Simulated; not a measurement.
Start from this file.

```cif
data_structure
_symmetry_space_group_name_H-M 'P 1'
_symmetry_Int_Tables_number 1
_cell_length_a 3.9847
_cell_length_b 3.9847
_cell_length_c 3.9847
_cell_angle_alpha 90.000
_cell_angle_beta 90.000
_cell_angle_gamma 90.000
_cell_volume 63.27
loop_
_atom_site_label
_atom_site_type_symbol
_atom_site_fract_x
_atom_site_fract_y
_atom_site_fract_z
_atom_site_occupancy
Au1 Au 0.00000 0.00000 0.00000 1
Au2 Au 0.00000 0.50000 0.50000 1
Au3 Au 0.50000 0.00000 0.50000 1
Au4 Au 0.50000 0.50000 0.00000 1
```

What crystal do these data define?

Answer. The element is gold. The structure has Fm-3m (No. 225) symmetry and a face-centred cubic lattice. The structure is of the kind named face-centred cubic (Cu type). The cell holds four atoms. Each Au is bonded to twelve Au in a cuboctahedral arrangement at 2.82 Å. The bonds build a three-dimensional framework.

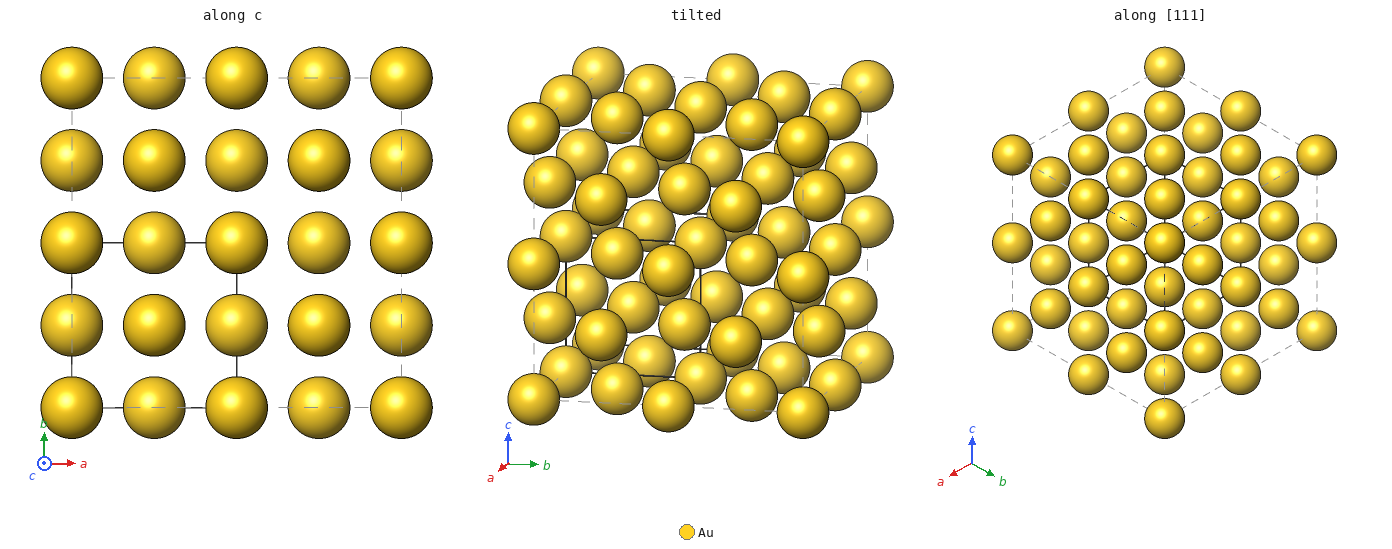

Crystal structure, spheres-only style, seen along the c axis, slightly off an axis and along [111]. Solid lines give the conventional unit cell, repeated here 2×2×2 times.

The model was built from a structure as deposited in the Crystallography Open Database. The cell was then strained or its atoms displaced on purpose. A calculation with the program used it as input.

At this level of theory the run's own cell isn't at rest (compressed, at 26 GPa), so its distances can differ from those at equilibrium, the more so the softer the solid.

Timing: a run of the PBE single point behind this needed 2.1 s of wall time on one thread of Intel Xeon Platinum 8488C (Sapphire Rapids). The command was `dft run input.yaml --threads 1 --pin off --max-ram 2560MiB --backend cpu --events-out ev --progress --plain --runs-dir out`. The host was shared with other jobs. The program was a development build.
